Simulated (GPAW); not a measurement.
# Pb (P6_3/mmc) in GPAW: a series of runs

One crystal, Pb, is run at these levels: PBEsol; tasks: relaxation of cell and atoms.

All numbers are computed with GPAW 26.7.0; they aren't measurements. Logs are shortened: lines on timing, memory, paths and dates and some standing lists are left out, and cuts for length are marked. The log counts tension as positive stress, the text compression.

### Step 1. The crystal as given

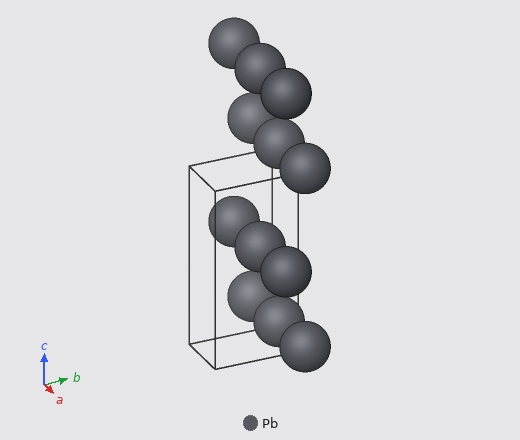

The structure, seen slightly off an axis (lead dark grey).

This isn't the form of Pb at room conditions, which is fcc.

### Step 2. Relaxation of cell and atoms, PBEsol, target pressure 20 GPa, at which the enthalpy is minimised

The input, run.py:

```python
from ase import Atoms
from ase.filters import FrechetCellFilter
from ase.io import write
from ase.optimize import BFGS
from ase.units import GPa
from gpaw import GPAW, PW, setup_paths

setup_paths.insert(0, '.')

atoms = Atoms(['Pb', 'Pb'],
              cell=[[3.48, 0.0, 0.0],
                    [-1.74, 3.0137684052, 0.0],
                    [0.0, 0.0, 5.59]],
              scaled_positions=[[0.6666666667, 0.3333333333, 0.75],
                                [0.3333333333, 0.6666666667, 0.25]],
              pbc=True)

calc = GPAW(mode=PW(600),
            xc='PBEsol',
            kpts={'size': (7, 7, 4), 'gamma': True},
            occupations={'name': 'fermi-dirac', 'width': 0.05},
            nbands=24,
            convergence={'density': 1e-05, 'forces': 0.0001},
            maxiter=150,
            txt='gpaw.txt')
atoms.calc = calc
opt = BFGS(FrechetCellFilter(atoms, scalar_pressure=20 * GPa), trajectory='relax.traj', logfile='-')
done = opt.run(fmax=0.02, steps=60)
calc.write('gs.gpw')
write('result.traj', atoms)
print('Converged:', done)
print('Cell:', atoms.cell.cellpar().round(4))
print('Volume:', round(atoms.get_volume(), 4))
print(atoms.get_scaled_positions().round(5))
```

Potentials or basis: PAW data sets generated in the run's folder for this functional, pw.

Run with:

```sh
$ gpaw-setup -f PBEsol Pb
$ OMP_NUM_THREADS=1 python run.py
```

gpaw.txt:

```text
__  _  _
 | _ |_)|_||  |
 |__||  | ||/\| - 26.7.0

Input parameters:
  mode=PW(ecut=600.0),
  convergence={'density': 1e-05, 'forces': 0.0001},
  kpts=MonkhorstPack(size=(7, 7, 4), gamma=True),
  maxiter=150,
  nbands=24,
  occupations=Occupations(name='fermi-dirac', width=0.05),
  xc=XC(name='PBEsol')

Diagonalizing LCAO Hamiltonian
Converting LCAO to pw mode

           Pb

        Pb

Atoms  # Å, Bohr magnetons
|   | symbol |         x |        y |        z |    initial magnetic moments |
|---|--------|-----------|----------|----------|-----------------------------|
| 0 |     Pb |  1.740000 | 1.004589 | 4.192500 | ( 0.0000,  0.0000,  0.0000) |
| 1 |     Pb | -0.000000 | 2.009179 | 1.397500 | ( 0.0000,  0.0000,  0.0000) |
[... 185 lines left out ...]
|         19 |        16.900 |     0.000 |
|         20 |        19.410 |     0.000 |
|        ... |               |           |
|         23 |        20.653 |     0.000 |

No gap
No difference between direct/indirect transitions

Stress tensor  # eV/Ang^3
|         x |         y |        z |
|-----------|-----------|----------|
| -0.004901 | -0.000000 | 0.000000 |
| -0.000000 | -0.004901 | 0.000000 |
|  0.000000 |  0.000000 | 0.001277 |

Forces  # eV/Ang
|        x |        y |        z |
|----------|----------|----------|
|  0.00000 | -0.00000 |  0.00006 |  # Pb   0
| -0.00000 |  0.00000 | -0.00006 |  # Pb   1

Interpolating wave functions to new cell
[... 5 lines left out ...]
Atoms  # Å, Bohr magnetons
|   | symbol |         x |        y |        z |    initial magnetic moments |
|---|--------|-----------|----------|----------|-----------------------------|
| 0 |     Pb |  1.696851 | 0.979677 | 4.083248 | ( 0.0000,  0.0000,  0.0000) |
| 1 |     Pb | -0.000000 | 1.959354 | 1.361082 | ( 0.0000,  0.0000,  0.0000) |

Unit cell  # Å
| periodic |         x |         y |         z |  lengths |     angles |
|----------|-----------|-----------|-----------|----------|------------|
|      yes |  3.393701 |  0.000000 | -0.000000 | 3.393701 |  90.000000 |
|      yes | -1.696851 |  2.939031 | -0.000000 | 3.393701 |  90.000000 |
|      yes |  0.000000 | -0.000000 |  5.444329 | 5.444329 | 120.000000 |

Number of symmetries: 12
Symmetry operations  # r_c * U_cc + t_c -> r_c
|    | kind |            matrix            |
|----|------|------------------------------|
|  0 |  σ   |  1, 1, 0,  0,-1, 0,  0, 0, 1 |
|  1 |  S6  |  1, 1, 0, -1, 0, 0,  0, 0,-1 |
|  2 |  E   |  1, 0, 0,  0, 1, 0,  0, 0, 1 |
|  3 |  C2  |  1, 0, 0, -1,-1, 0,  0, 0,-1 |
|  4 |  C2  |  0, 1, 0,  1, 0, 0,  0, 0,-1 |
|  5 |  C3  |  0, 1, 0, -1,-1, 0,  0, 0, 1 |
|  6 |  S6  |  0,-1, 0,  1, 1, 0,  0, 0,-1 |
|  7 |  σ   |  0,-1, 0, -1, 0, 0,  0, 0, 1 |
|  8 |  σ   | -1, 0, 0,  1, 1, 0,  0, 0, 1 |
|  9 |  i   | -1, 0, 0,  0,-1, 0,  0, 0,-1 |
| 10 |  C3  | -1,-1, 0,  1, 0, 0,  0, 0, 1 |
| 11 |  C2  | -1,-1, 0,  0, 1, 0,  0, 0,-1 |
[... 169 lines left out ...]
Stress tensor  # eV/Ang^3
|         x |         y |         z |
|-----------|-----------|-----------|
| -0.035355 |  0.000000 |  0.000000 |
|  0.000000 | -0.035355 |  0.000000 |
|  0.000000 |  0.000000 | -0.027754 |

Forces  # eV/Ang
|       x |       y |        z |
|---------|---------|----------|
| 0.00000 | 0.00000 |  0.00011 |  # Pb   0
| 0.00000 | 0.00000 | -0.00011 |  # Pb   1

Interpolating wave functions to new cell

           Pb

        Pb

Atoms  # Å, Bohr magnetons
|   | symbol |         x |        y |        z |    initial magnetic moments |
|---|--------|-----------|----------|----------|-----------------------------|
| 0 |     Pb |  1.601788 | 0.924793 | 3.835669 | ( 0.0000,  0.0000,  0.0000) |
| 1 |     Pb | -0.000000 | 1.849585 | 1.278549 | ( 0.0000,  0.0000,  0.0000) |

Unit cell  # Å
| periodic |         x |         y |         z |  lengths |     angles |
|----------|-----------|-----------|-----------|----------|------------|
|      yes |  3.203576 | -0.000000 | -0.000000 | 3.203576 |  90.000000 |
|      yes | -1.601788 |  2.774378 | -0.000000 | 3.203576 |  90.000000 |
|      yes |  0.000000 | -0.000000 |  5.114218 | 5.114218 | 120.000000 |

Number of symmetries: 12
Symmetry operations  # r_c * U_cc + t_c -> r_c
|    | kind |            matrix            |
|----|------|------------------------------|
|  0 |  σ   |  1, 1, 0,  0,-1, 0,  0, 0, 1 |
|  1 |  S6  |  1, 1, 0, -1, 0, 0,  0, 0,-1 |
|  2 |  E   |  1, 0, 0,  0, 1, 0,  0, 0, 1 |
|  3 |  C2  |  1, 0, 0, -1,-1, 0,  0, 0,-1 |
|  4 |  C2  |  0, 1, 0,  1, 0, 0,  0, 0,-1 |
|  5 |  C3  |  0, 1, 0, -1,-1, 0,  0, 0, 1 |
|  6 |  S6  |  0,-1, 0,  1, 1, 0,  0, 0,-1 |
|  7 |  σ   |  0,-1, 0, -1, 0, 0,  0, 0, 1 |
|  8 |  σ   | -1, 0, 0,  1, 1, 0,  0, 0, 1 |
|  9 |  i   | -1, 0, 0,  0,-1, 0,  0, 0,-1 |
| 10 |  C3  | -1,-1, 0,  1, 0, 0,  0, 0, 1 |
| 11 |  C2  | -1,-1, 0,  0, 1, 0,  0, 0,-1 |
[... 387 lines left out ...]
Stress tensor  # eV/Ang^3
|         x |         y |         z |
|-----------|-----------|-----------|
| -0.123025 | -0.000000 |  0.000000 |
| -0.000000 | -0.123025 | -0.000000 |
| -0.000000 |  0.000000 | -0.116281 |

Forces  # eV/Ang
|        x |       y |        z |
|----------|---------|----------|
| -0.00000 | 0.00000 | -0.00010 |  # Pb   0
|  0.00000 | 0.00000 |  0.00010 |  # Pb   1

Interpolating wave functions to new cell

           Pb

        Pb

Atoms  # Å, Bohr magnetons
|   | symbol |         x |        y |        z |    initial magnetic moments |
|---|--------|-----------|----------|----------|-----------------------------|
| 0 |     Pb |  1.620842 | 0.935793 | 3.875900 | ( 0.0000,  0.0000,  0.0000) |
| 1 |     Pb | -0.000000 | 1.871587 | 1.291963 | ( 0.0000,  0.0000,  0.0000) |
[... 840 lines left out ...]
Stress tensor  # eV/Ang^3
|         x |         y |         z |
|-----------|-----------|-----------|
| -0.125089 | -0.000000 |  0.000000 |
| -0.000000 | -0.125089 |  0.000000 |
|  0.000000 |  0.000000 | -0.125066 |

Forces  # eV/Ang
|       x |        y |        z |
|---------|----------|----------|
| 0.00000 |  0.00000 |  0.00001 |  # Pb   0
| 0.00000 | -0.00000 | -0.00001 |  # Pb   1

# Writing to gs.gpw (mode='')
```

stdout:

```text
Step          Energy          fmax
BFGS:    0       -1.158978        3.696656
BFGS:    1       -1.626532        2.635746
BFGS:    2       -1.980370        0.759480
BFGS:    3       -2.003483        0.201986
BFGS:    4       -2.004154        0.090641
BFGS:    5       -2.004344        0.046954
BFGS:    6       -2.004544        0.024779
BFGS:    7       -2.004569        0.006090
Converged: True
Cell: [  3.2463   3.2463   5.1506  90.      90.     120.    ]
Volume: 47.0073
[[0.66667 0.33333 0.75   ]
 [0.33333 0.66667 0.25   ]]
```

Wall time 53 s (1 thread of AMD EPYC 9R45 (Zen 5), shared host); peak memory 0.3 GiB.

Results:

| Property | Result |
| --- | --- |
| Free energy | -7.8725 eV |
| Relaxed volume | 23.50 Å³/atom |
| Relaxed cell | a = 3.246 Å, b = 3.246 Å, c = 5.151 Å, α = 90.00°, β = 90.00°, γ = 120.00° |
| Space group after relaxing | P6_3/mmc (No. 194) |
| Energy change on relaxing (the enthalpy is what falls) | +301.8 meV/atom |
| Ionic steps | 8 |
| Pressure after relaxing | 20.0 GPa |
| Band gap on the k mesh | none (metal or under the smearing width) |

The path:
```csv
step,energy change (eV),largest force (eV/Å),pressure (GPa),volume (Å³)
1,0.0000,0.0001,0.46,58.63
2,0.0717,0.0001,5.26,54.30
3,0.8215,0.0001,24.93,45.45
4,0.5744,0.0001,19.35,47.25
5,0.6011,0.0000,19.97,47.03
6,0.6065,0.0000,20.11,46.99
7,0.6072,0.0000,20.13,46.98
8,0.6035,0.0000,20.04,47.01
```

Final structure:
```
CELL_PARAMETERS angstrom
3.24630 0.00000 0.00000
-1.62315 2.81137 0.00000
0.00000 0.00000 5.15061
ATOMIC_POSITIONS crystal
Pb 0.66667 0.33333 0.75000
Pb 0.33333 0.66667 0.25000
```

Caveat: later steps reuse the first step's grids; the volume moved by over 15 % at a fixed basis, so the end points are rough. Zero-point motion and thermal expansion aren't in these numbers.

### Step 3. Relaxation of cell and atoms, PBEsol, target pressure 30 GPa, at which the enthalpy is minimised

Changes to run.py since step 2:

```diff
@@ -26,3 +26,3 @@
 atoms.calc = calc
-opt = BFGS(FrechetCellFilter(atoms, scalar_pressure=20 * GPa), trajectory='relax.traj', logfile='-')
+opt = BFGS(FrechetCellFilter(atoms, scalar_pressure=30 * GPa), trajectory='relax.traj', logfile='-')
 done = opt.run(fmax=0.02, steps=60)
```

Potentials or basis: PAW data sets generated in the run's folder for this functional, pw.

Run with:

```sh
$ gpaw-setup -f PBEsol Pb
$ OMP_NUM_THREADS=1 python run.py
```

gpaw.txt:

```text
__  _  _
 | _ |_)|_||  |
 |__||  | ||/\| - 26.7.0

Input parameters:
  mode=PW(ecut=600.0),
  convergence={'density': 1e-05, 'forces': 0.0001},
  kpts=MonkhorstPack(size=(7, 7, 4), gamma=True),
  maxiter=150,
  nbands=24,
  occupations=Occupations(name='fermi-dirac', width=0.05),
  xc=XC(name='PBEsol')

Diagonalizing LCAO Hamiltonian
Converting LCAO to pw mode

           Pb

        Pb

Atoms  # Å, Bohr magnetons
|   | symbol |         x |        y |        z |    initial magnetic moments |
|---|--------|-----------|----------|----------|-----------------------------|
| 0 |     Pb |  1.740000 | 1.004589 | 4.192500 | ( 0.0000,  0.0000,  0.0000) |
| 1 |     Pb | -0.000000 | 2.009179 | 1.397500 | ( 0.0000,  0.0000,  0.0000) |
[... 185 lines left out ...]
|         19 |        16.900 |     0.000 |
|         20 |        19.410 |     0.000 |
|        ... |               |           |
|         23 |        20.653 |     0.000 |

No gap
No difference between direct/indirect transitions

Stress tensor  # eV/Ang^3
|         x |         y |        z |
|-----------|-----------|----------|
| -0.004901 | -0.000000 | 0.000000 |
| -0.000000 | -0.004901 | 0.000000 |
|  0.000000 |  0.000000 | 0.001277 |

Forces  # eV/Ang
|        x |        y |        z |
|----------|----------|----------|
|  0.00000 | -0.00000 |  0.00006 |  # Pb   0
| -0.00000 |  0.00000 | -0.00006 |  # Pb   1

Interpolating wave functions to new cell
[... 5 lines left out ...]
Atoms  # Å, Bohr magnetons
|   | symbol |         x |        y |        z |    initial magnetic moments |
|---|--------|-----------|----------|----------|-----------------------------|
| 0 |     Pb |  1.674819 | 0.966957 | 4.030232 | ( 0.0000,  0.0000,  0.0000) |
| 1 |     Pb | -0.000000 | 1.933915 | 1.343410 | ( 0.0000,  0.0000,  0.0000) |

Unit cell  # Å
| periodic |         x |         y |         z |  lengths |     angles |
|----------|-----------|-----------|-----------|----------|------------|
|      yes |  3.349638 |  0.000000 | -0.000000 | 3.349638 |  90.000000 |
|      yes | -1.674819 |  2.900872 | -0.000000 | 3.349638 |  90.000000 |
|      yes |  0.000000 | -0.000000 |  5.373642 | 5.373642 | 120.000000 |

Number of symmetries: 12
Symmetry operations  # r_c * U_cc + t_c -> r_c
|    | kind |            matrix            |
|----|------|------------------------------|
|  0 |  σ   |  1, 1, 0,  0,-1, 0,  0, 0, 1 |
|  1 |  S6  |  1, 1, 0, -1, 0, 0,  0, 0,-1 |
|  2 |  E   |  1, 0, 0,  0, 1, 0,  0, 0, 1 |
|  3 |  C2  |  1, 0, 0, -1,-1, 0,  0, 0,-1 |
|  4 |  C2  |  0, 1, 0,  1, 0, 0,  0, 0,-1 |
|  5 |  C3  |  0, 1, 0, -1,-1, 0,  0, 0, 1 |
|  6 |  S6  |  0,-1, 0,  1, 1, 0,  0, 0,-1 |
|  7 |  σ   |  0,-1, 0, -1, 0, 0,  0, 0, 1 |
|  8 |  σ   | -1, 0, 0,  1, 1, 0,  0, 0, 1 |
|  9 |  i   | -1, 0, 0,  0,-1, 0,  0, 0,-1 |
| 10 |  C3  | -1,-1, 0,  1, 0, 0,  0, 0, 1 |
| 11 |  C2  | -1,-1, 0,  0, 1, 0,  0, 0,-1 |
[... 170 lines left out ...]
Stress tensor  # eV/Ang^3
|         x |         y |         z |
|-----------|-----------|-----------|
| -0.055586 | -0.000000 |  0.000000 |
| -0.000000 | -0.055586 | -0.000000 |
|  0.000000 | -0.000000 | -0.046776 |

Forces  # eV/Ang
|        x |       y |        z |
|----------|---------|----------|
| -0.00000 | 0.00000 | -0.00003 |  # Pb   0
|  0.00000 | 0.00000 |  0.00003 |  # Pb   1

Interpolating wave functions to new cell

           Pb

        Pb

Atoms  # Å, Bohr magnetons
|   | symbol |         x |        y |        z |    initial magnetic moments |
|---|--------|-----------|----------|----------|-----------------------------|
| 0 |     Pb |  1.561244 | 0.901384 | 3.739317 | ( 0.0000,  0.0000,  0.0000) |
| 1 |     Pb | -0.000000 | 1.802769 | 1.246440 | ( 0.0000,  0.0000,  0.0000) |

Unit cell  # Å
| periodic |         x |         y |        z |  lengths |     angles |
|----------|-----------|-----------|----------|----------|------------|
|      yes |  3.122487 |  0.000000 | 0.000000 | 3.122487 |  90.000000 |
|      yes | -1.561244 |  2.704153 | 0.000000 | 3.122487 |  90.000000 |
|      yes |  0.000000 | -0.000000 | 4.985757 | 4.985757 | 120.000000 |

Number of symmetries: 12
Symmetry operations  # r_c * U_cc + t_c -> r_c
|    | kind |            matrix            |
|----|------|------------------------------|
|  0 |  σ   |  1, 1, 0,  0,-1, 0,  0, 0, 1 |
|  1 |  S6  |  1, 1, 0, -1, 0, 0,  0, 0,-1 |
|  2 |  E   |  1, 0, 0,  0, 1, 0,  0, 0, 1 |
|  3 |  C2  |  1, 0, 0, -1,-1, 0,  0, 0,-1 |
|  4 |  C2  |  0, 1, 0,  1, 0, 0,  0, 0,-1 |
|  5 |  C3  |  0, 1, 0, -1,-1, 0,  0, 0, 1 |
|  6 |  S6  |  0,-1, 0,  1, 1, 0,  0, 0,-1 |
|  7 |  σ   |  0,-1, 0, -1, 0, 0,  0, 0, 1 |
|  8 |  σ   | -1, 0, 0,  1, 1, 0,  0, 0, 1 |
|  9 |  i   | -1, 0, 0,  0,-1, 0,  0, 0,-1 |
| 10 |  C3  | -1,-1, 0,  1, 0, 0,  0, 0, 1 |
| 11 |  C2  | -1,-1, 0,  0, 1, 0,  0, 0,-1 |
[... 170 lines left out ...]
Stress tensor  # eV/Ang^3
|         x |         y |         z |
|-----------|-----------|-----------|
| -0.245521 | -0.000000 |  0.000000 |
| -0.000000 | -0.245521 | -0.000000 |
|  0.000000 | -0.000000 | -0.235608 |

Forces  # eV/Ang
|       x |       y |        z |
|---------|---------|----------|
| 0.00000 | 0.00000 | -0.00000 |  # Pb   0
| 0.00000 | 0.00000 |  0.00000 |  # Pb   1

Interpolating wave functions to new cell

           Pb

        Pb

Atoms  # Å, Bohr magnetons
|   | symbol |         x |        y |        z |    initial magnetic moments |
|---|--------|-----------|----------|----------|-----------------------------|
| 0 |     Pb |  1.589377 | 0.917627 | 3.805299 | ( 0.0000,  0.0000,  0.0000) |
| 1 |     Pb | -0.000000 | 1.835255 | 1.268433 | ( 0.0000,  0.0000,  0.0000) |

Unit cell  # Å
| periodic |         x |        y |         z |  lengths |     angles |
|----------|-----------|----------|-----------|----------|------------|
|      yes |  3.178755 | 0.000000 | -0.000000 | 3.178755 |  90.000000 |
|      yes | -1.589377 | 2.752882 |  0.000000 | 3.178755 |  90.000000 |
|      yes |  0.000000 | 0.000000 |  5.073733 | 5.073733 | 120.000000 |

Number of symmetries: 12
Symmetry operations  # r_c * U_cc + t_c -> r_c
|    | kind |            matrix            |
|----|------|------------------------------|
|  0 |  σ   |  1, 1, 0,  0,-1, 0,  0, 0, 1 |
|  1 |  S6  |  1, 1, 0, -1, 0, 0,  0, 0,-1 |
|  2 |  E   |  1, 0, 0,  0, 1, 0,  0, 0, 1 |
|  3 |  C2  |  1, 0, 0, -1,-1, 0,  0, 0,-1 |
|  4 |  C2  |  0, 1, 0,  1, 0, 0,  0, 0,-1 |
|  5 |  C3  |  0, 1, 0, -1,-1, 0,  0, 0, 1 |
|  6 |  S6  |  0,-1, 0,  1, 1, 0,  0, 0,-1 |
|  7 |  σ   |  0,-1, 0, -1, 0, 0,  0, 0, 1 |
|  8 |  σ   | -1, 0, 0,  1, 1, 0,  0, 0, 1 |
|  9 |  i   | -1, 0, 0,  0,-1, 0,  0, 0,-1 |
| 10 |  C3  | -1,-1, 0,  1, 0, 0,  0, 0, 1 |
| 11 |  C2  | -1,-1, 0,  0, 1, 0,  0, 0,-1 |
[... 328 lines left out ...]
SCF iterations
|iter     | |      energy | eigst |  dens |force |
|---------|-|-------------|-------|-------|------|
|iter:   1| |   -7.425242 | -1.97 |       |      |
|iter:   2| |   -7.424433 | -3.99 | -2.37 |      |
|iter:   3| |   -7.420420c| -3.75 | -2.41 |      |
|iter:   4| |   -7.420438c| -4.78 | -3.10 |      |
|iter:   5| |   -7.420515c| -4.87 | -3.40 |      |
|iter:   6| |   -7.420513c| -6.97 | -4.35 |      |
|iter:   7| |   -7.420513c| -8.10c| -4.86 |      |
|iter:   8| |   -7.420513c| -9.01c| -5.51c|      |
|iter:   9| |   -7.420513c| -9.59c| -6.27c|-3.72 |
|iter:  10| |   -7.420513c|-10.37c| -6.78c|-4.27c|

Converged in 10 steps
Energy contributions relative to reference atoms: (reference = -1134245.988521)

Energy contributions:
  Kinetic:          47.489696
  Coulomb:         -40.327792
  Zero:             -0.023476
  External:          0.000000
  Xc:              -14.557062
  Entropy:          -0.003757
  Spinorbit:         0.000000
  ----------------------------
  Free energy:      -7.422391
  Extrapolated:     -7.420513
[... 675 lines left out ...]
Stress tensor  # eV/Ang^3
|         x |         y |         z |
|-----------|-----------|-----------|
| -0.187475 | -0.000000 |  0.000000 |
| -0.000000 | -0.187475 |  0.000000 |
|  0.000000 |  0.000000 | -0.187454 |

Forces  # eV/Ang
|        x |       y |        z |
|----------|---------|----------|
|  0.00000 | 0.00000 |  0.00001 |  # Pb   0
| -0.00000 | 0.00000 | -0.00001 |  # Pb   1

# Writing to gs.gpw (mode='')
```

Run time: 56 s. Hardware: 1 thread of AMD EPYC 9R45 (Zen 5), shared host; peak memory 0.3 GiB.

Results:

- Free energy: -7.4184 eV
- Relaxed volume: 22.04 Å³/atom
- Relaxed cell: a = 3.177 Å, b = 3.177 Å, c = 5.042 Å, α = 90.00°, β = 90.00°, γ = 120.00°
- Space group after relaxing: P6_3/mmc (No. 194)
- Energy change on relaxing (the enthalpy is what falls): +528.8 meV/atom
- Ionic steps: 8
- Pressure after relaxing: 30.0 GPa
- Band gap on the k mesh: none (metal or under the smearing width)

Step by step:
| step | energy change (eV) | largest force (eV/Å) | pressure (GPa) | volume (Å³) |
| --- | --- | --- | --- | --- |
| 1 | 0.0000 | 0.0001 | 0.46 | 58.63 |
| 2 | 0.1601 | 0.0000 | 8.44 | 52.21 |
| 3 | 1.4802 | 0.0000 | 38.81 | 42.10 |
| 4 | 0.9980 | 0.0000 | 28.76 | 44.40 |
| 5 | 1.0535 | 0.0000 | 29.94 | 44.09 |
| 6 | 1.0606 | 0.0000 | 30.10 | 44.06 |
| 7 | 1.0618 | 0.0000 | 30.12 | 44.05 |
| 8 | 1.0575 | 0.0000 | 30.04 | 44.07 |

Final structure:
```yaml
crystal:
  lattice:
    - [3.17703, 0.00000, 0.00000]
    - [-1.58851, 2.75139, 0.00000]
    - [0.00000, 0.00000, 5.04165]
  atoms:
    - { symbol: Pb, position: [0.66667, 0.33333, 0.75000] }
    - { symbol: Pb, position: [0.33333, 0.66667, 0.25000] }
```

Levels at points of the mesh, in eV from the Fermi level:
```tsv
k point	band 12	band 13	band 14	band 15	band 16	band 17
(0.00, 0.00, 0.00)	-8.03	-5.99	7.07	7.07	9.23	9.70
(0.00, 0.00, 0.50)	-12.61	1.87	1.87	8.29	8.29	8.29
```

Caveat: later steps reuse the first step's grids; the volume moved by over 15 % at a fixed basis, so the end points are rough. Zero-point motion and thermal expansion aren't in these numbers.
